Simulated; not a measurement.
**Si: a changed input and its effect**

System: Si (I-42m, 4 atoms in the cell).
Method of run A: DFT LDA, scalar-relativistic, plane waves, PAW, PAW set soft_1, no spin polarisation.

The structure derives from a Materials Project entry. Text and figures count atoms from 1; the logs count them from 0 in places.

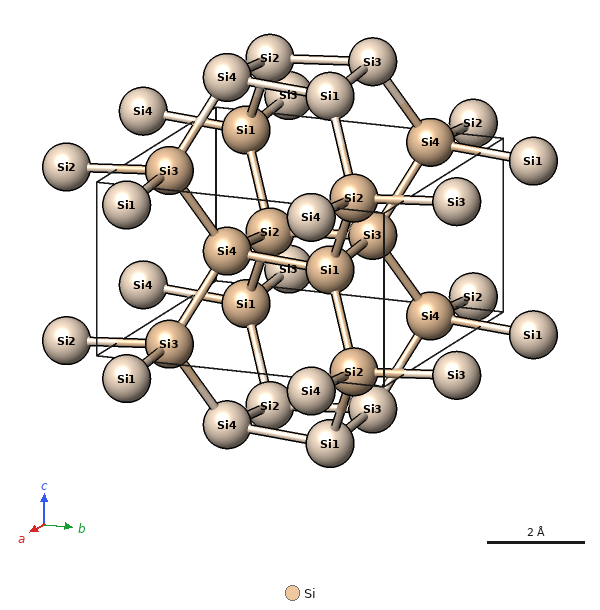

The input geometry (ball-and-stick view of the cell 2 times as large as that of the calculation, set on its symmetry axes, seen slightly off an axis; neighbours outside the cell are drawn fainter; atoms are numbered from 1 in the order of the input). Near neighbours in the crystal (not all of them lie inside the picture): Si has 4 Si at 2.27 to 2.31 Å.

The input, run A:
```yaml
crystal:
  lattice:
    - [-3.2184914587, 3.2184914587, 1.8605476173]
    - [3.2184914587, -3.2184914587, 1.8605476173]
    - [3.2184914587, 3.2184914587, -1.8605476173]
  atoms:
    - { symbol: Si, position: [0.1568357886, 0.1568357886, 0.3576908752] }
    - { symbol: Si, position: [0.7991449134, 0.7991449134, 0.6423091248] }
    - { symbol: Si, position: [0.2008550866, 0.8431642114, 0.0] }
    - { symbol: Si, position: [0.8431642114, 0.2008550866, 0.0] }
basis:
  ecutwfc: 420
kpoints:
  mp_grid: { grid: [10, 10, 10] }
hamiltonian:
  xc: lda
  pseudopotentials: { kind: paw, paw: { folder: soft_1 } }
scf:
  occupations: { method: gaussian, width: 0.03 }
output:
  forces: true
  stress: true
  eigenvalues: true
```

Launched with:
```bash
dft run input.yaml --threads 1 --pin off --max-ram 2048MiB --backend cpu --events-out ev --progress --plain --runs-dir out
```

Hardware: 1 thread of Arm Neoverse N1, 98 GiB of memory available, shared host.

Output, shortened to warnings, some set-up lines, iterations and results (run A):
```
Warning: [file] the record states the generating functional pbe (its physics header spells it `PBE`), which answers neither for hamiltonian.xc's functional nor for the lda family's — results may be inconsistent (PPs are generated against a specific XC)
Basis set: ecut = 420 eV, 1463 PW (Γ)
Symmetry: 8 space group operations
k-points: 102 of 1000 (time reversal used)
Initial density: superposition of atomic densities (chi_scale 0.1, normalization cell)
[...]
SCF iter   1: F=—  HF=-2434.721191 eV  |F-HF|=—  |Δ(HF+E_count)|=         —  Δρ=5.09e-2  dr2=2.11e0  ethr=3.10e-3  ⟨swp⟩=7.8  Hψ=10242  notcnv=0
SCF iter   2: F=—  HF=-2434.059777 eV  |F-HF|=—  |Δ(HF+E_count)|=   6.61e-1  Δρ=1.99e-2  dr2=2.47e-1  ethr=3.10e-3  ⟨swp⟩=3.2  Hψ=3350  notcnv=0
SCF iter   3: F=—  HF=-2433.992091 eV  |F-HF|=—  |Δ(HF+E_count)|=   6.77e-2  Δρ=3.65e-3  dr2=1.46e-2  ethr=1.54e-3  ⟨swp⟩=2.9  Hψ=2345  notcnv=0
SCF iter   4: F=—  HF=-2433.987753 eV  |F-HF|=—  |Δ(HF+E_count)|=   4.34e-3  Δρ=9.62e-4  dr2=6.02e-4  ethr=9.12e-5  ⟨swp⟩=2.5  Hψ=2326  notcnv=0
SCF iter   5: F=—  HF=-2433.987641 eV  |F-HF|=—  |Δ(HF+E_count)|=   1.12e-4  Δρ=8.85e-5  dr2=3.56e-6  ethr=3.76e-6  ⟨swp⟩=2.5  Hψ=2112  notcnv=0
SCF iter   6: F=—  HF=-2433.987642 eV  |F-HF|=—  |Δ(HF+E_count)|=   8.90e-7  Δρ=1.06e-5  dr2=6.73e-8  ethr=6.25e-10  ⟨swp⟩=5.2  Hψ=7628  notcnv=0
SCF iter   7: F=-2433.987642 eV  HF=-2433.987642 eV  |F-HF|=1.04e-10  |Δ(HF+E_count)|=   3.02e-9  Δρ=8.54e-7  dr2=4.28e-10  ethr=4.20e-10  ⟨swp⟩=2.3  Hψ=4641  notcnv=0
SCF 1 converged in 7 iterations: F = -2433.987642 eV  dr2 = 4.28e-10
SCF converged after 7 iterations
Free energy (F): -2433.987642 eV
Harris-Foulkes:  -2433.987642 eV  (|F-HF|=1.04e-10)
Internal energy: -2433.987442 eV  (E = F + TS)
E sigma→0 (E₀):  -2433.987542 eV
Entropy (-TS):   -0.000200 eV (-0.050 meV/atom)
Fermi energy:    6.632020 eV
--- Per-component energies (eV) ---
  E_band       = 18.426707
  E_kinetic    = 168.276261
  E_local      = -118.137535  (includes V_loc(G=0)·N_el)
  E_nonlocal   = 97.778931
  E_hartree    = 37.178811
  E_xc         = -226.464828
  E_vxc        = -195.221520  (∫ρ·V_xc dr)
  E_paw        = -1940.483470  (= ΣΔE_a)
  E_vpaw       = -8.627268  (= ΣTr[D̂ρ^β])
  E_aug_tail   = 0.000143  (compensation charges beyond the density's cutoff)
  E_ewald      = -452.473078
  E_core_change = 0.337323  (= ΣΔE_core)
  E_smearing   = -0.000200  (= −TS)
  E_closure    = -0.000000  (closes the sum)
  Σ components = -2433.987642   (vs F -2433.987642, Δ=0.00e0)
--- Forces (eV/Å), atoms counted from 1 ---
  atom   1  Si     0.01952296     0.01952296     0.10290251
  atom   2  Si    -0.01952296    -0.01952296     0.10290251
  atom   3  Si    -0.01952296     0.01952296    -0.10290251
  atom   4  Si     0.01952296    -0.01952296    -0.10290251
  max |Σ_I F_I| component: 8.33e-17 eV/Å
--- Stress (GPa, compression-positive) ---
        7.257255      -0.000000      -0.000000
        0.000000       7.257255      -0.000000
        0.000000      -0.000000       8.182318
  P = ⅓ Tr σ = 7.5656 GPa (75.656 kbar)
```

The input of run B differs as follows (lines with − go, lines with + come):
```diff
-    - [-3.2184914587, 3.2184914587, 1.8605476173]
-    - [3.2184914587, -3.2184914587, 1.8605476173]
-    - [3.2184914587, 3.2184914587, -1.8605476173]
+    - [-3.3561438626, 3.3561438626, 1.9401218077]
+    - [3.3561438626, -3.3561438626, 1.9401218077]
+    - [3.3561438626, 3.3561438626, -1.9401218077]
```

What does this change do to the results?

With the same functional and potentials, run B lies 17.2 meV per atom lower. A gap of 0.29 eV opens on the mesh, where run A has none. The pressure goes from 7.57 to −4.19 GPa. The largest force goes from 0.107 to 0.242 eV/Å. The volume per atom goes from 19.27 to 21.85 Å³. The number of SCF iterations is the same. The plane waves at Γ go from 1463 to 1703.

Output, shortened to warnings, some set-up lines, iterations and results (run B):
```
Warning: [file] the record states the generating functional pbe (its physics header spells it `PBE`), which answers neither for hamiltonian.xc's functional nor for the lda family's — results may be inconsistent (PPs are generated against a specific XC)
Basis set: ecut = 420 eV, 1703 PW (Γ)
Symmetry: 8 space group operations
k-points: 102 of 1000 (time reversal used)
Initial density: superposition of atomic densities (chi_scale 0.1, normalization cell)
[...]
SCF iter   1: F=—  HF=-2434.593488 eV  |F-HF|=—  |Δ(HF+E_count)|=         —  Δρ=4.29e-2  dr2=1.68e0  ethr=3.10e-3  ⟨swp⟩=7.4  Hψ=9920  notcnv=0
SCF iter   2: F=—  HF=-2434.115160 eV  |F-HF|=—  |Δ(HF+E_count)|=   4.78e-1  Δρ=1.75e-2  dr2=2.20e-1  ethr=3.10e-3  ⟨swp⟩=3.3  Hψ=3259  notcnv=0
SCF iter   3: F=—  HF=-2434.060232 eV  |F-HF|=—  |Δ(HF+E_count)|=   5.49e-2  Δρ=3.09e-3  dr2=1.29e-2  ethr=1.37e-3  ⟨swp⟩=3.0  Hψ=2323  notcnv=0
SCF iter   4: F=—  HF=-2434.056447 eV  |F-HF|=—  |Δ(HF+E_count)|=   3.79e-3  Δρ=7.10e-4  dr2=4.19e-4  ethr=8.03e-5  ⟨swp⟩=2.4  Hψ=2292  notcnv=0
SCF iter   5: F=—  HF=-2434.056378 eV  |F-HF|=—  |Δ(HF+E_count)|=   6.95e-5  Δρ=6.58e-5  dr2=2.20e-6  ethr=2.62e-6  ⟨swp⟩=2.7  Hψ=2110  notcnv=0
SCF iter   6: F=—  HF=-2434.056379 eV  |F-HF|=—  |Δ(HF+E_count)|=   1.11e-6  Δρ=8.06e-6  dr2=4.11e-8  ethr=6.25e-10  ⟨swp⟩=7.2  Hψ=7301  notcnv=0
SCF iter   7: F=-2434.056379 eV  HF=-2434.056379 eV  |F-HF|=1.05e-11  |Δ(HF+E_count)|=   1.62e-9  Δρ=9.67e-7  dr2=5.00e-10  ethr=2.57e-10  ⟨swp⟩=2.0  Hψ=4588  notcnv=0
SCF 1 converged in 7 iterations: F = -2434.056379 eV  dr2 = 5.00e-10
SCF converged after 7 iterations
Free energy (F): -2434.056379 eV
Harris-Foulkes:  -2434.056379 eV  (|F-HF|=1.05e-11)
Internal energy: -2434.056379 eV  (E = F + TS)
E sigma→0 (E₀):  -2434.056379 eV
Fermi energy:    5.524309 eV
--- Per-component energies (eV) ---
  E_band       = 3.698582
  E_kinetic    = 160.015746
  E_local      = -133.193575  (includes V_loc(G=0)·N_el)
  E_nonlocal   = 94.485839
  E_hartree    = 40.274516
  E_xc         = -222.530130
  E_vxc        = -190.294488  (∫ρ·V_xc dr)
  E_paw        = -1939.531369  (= ΣΔE_a)
  E_vpaw       = -7.864197  (= ΣTr[D̂ρ^β])
  E_aug_tail   = 0.000145  (compensation charges beyond the density's cutoff)
  E_ewald      = -433.914873
  E_core_change = 0.337323  (= ΣΔE_core)
  E_smearing   = -0.000000  (= −TS)
  E_closure    = 0.000000  (closes the sum)
  Σ components = -2434.056379   (vs F -2434.056379, Δ=0.00e0)
--- Forces (eV/Å), atoms counted from 1 ---
  atom   1  Si    -0.09024007    -0.09024007     0.20546999
  atom   2  Si     0.09024007     0.09024007     0.20546999
  atom   3  Si     0.09024007    -0.09024007    -0.20546999
  atom   4  Si    -0.09024007     0.09024007    -0.20546999
  max |Σ_I F_I| component: 2.78e-17 eV/Å
--- Stress (GPa, compression-positive) ---
       -4.144974       0.000000       0.000000
       -0.000000      -4.144974      -0.000000
        0.000000      -0.000000      -4.276064
  P = ⅓ Tr σ = -4.1887 GPa (-41.887 kbar)
```

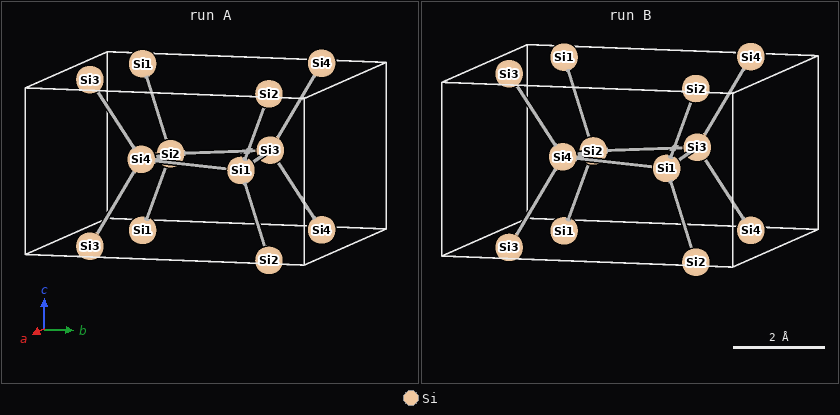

The two input geometries at one scale (ball-and-stick view of the cell 2 times as large as that of the calculation, set on its symmetry axes, seen slightly off an axis). The atoms keep their places relative to the cell (all moves are under 0.005 Å). Cell: a = b 6.437 → 6.712 Å (+4.3 %), c 3.721 → 3.880 Å (+4.3 %). Volume +13.4 %. Among the contacts that change: Si1–Si3 2.308 → 2.407 Å, Si1–Si2 2.267 → 2.364 Å.

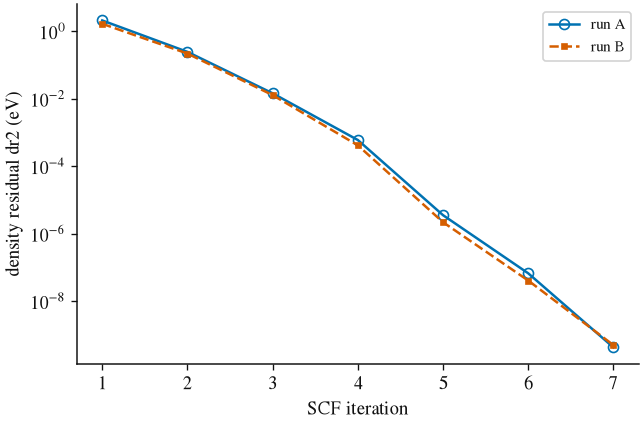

Convergence of the two runs: density residual dr2 against the SCF iteration. Run A takes 7 iterations in all, and run B takes 7.

The two runs side by side:

```tsv
quantity	run A	run B
outcome	converged	converged
free energy per atom (eV)	−608.4969	−608.5141
gap on the mesh (eV)	0.00	0.29
pressure (GPa)	7.57	−4.19
volume per atom (Å³)	19.27	21.85
largest force (eV/Å)	0.107	0.242
SCF iterations	7	7
irreducible k-points	102	102
plane waves at Γ	1463	1703
wall time (shared host)	20 s	23 s
```

For both runs: Warnings: the PAW datasets were made with another functional. For run A: The cell is under a pressure of 7.6 GPa at this level, so it is not at its volume of zero pressure.
